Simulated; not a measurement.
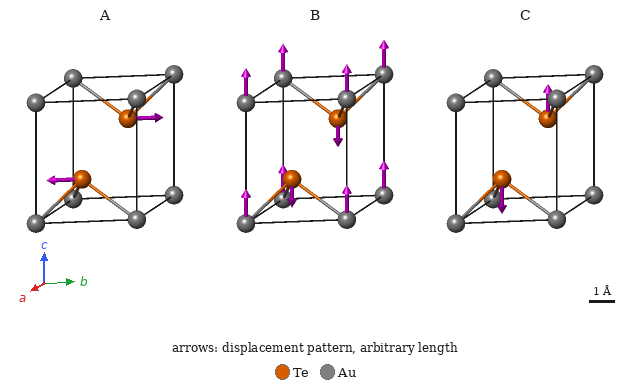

Modes of solid Te$_{2}$Au, space group P-3m1 (No. 164), at the zone centre (one member of each degenerate set). Displacements are drawn as purple arrows; their common scale and sign are arbitrary. Style: ball-and-stick. Shown: the cell of the calculation, slightly off an axis.

Method: DFT PBEsol, scalar-relativistic, plane waves, PAW.

The frequencies depend somewhat on the k-mesh and the smearing.

Question: Give the symmetry species and the selection rules of each.

Answer: A is E_g, Raman-active by symmetry (43 cm⁻¹). B is A₂u, infrared-active by symmetry (123 cm⁻¹). C is A₁g, Raman-active by symmetry (139 cm⁻¹). The crystal has a centre of inversion, so no mode is both. In a metal the free carriers screen the infrared response.

Timing: the PBEsol phonon run behind this took 6.9 min of wall time on one thread of Arm Neoverse V1, with a peak memory of 2.4 GiB. The host was shared, and the program was a development build.
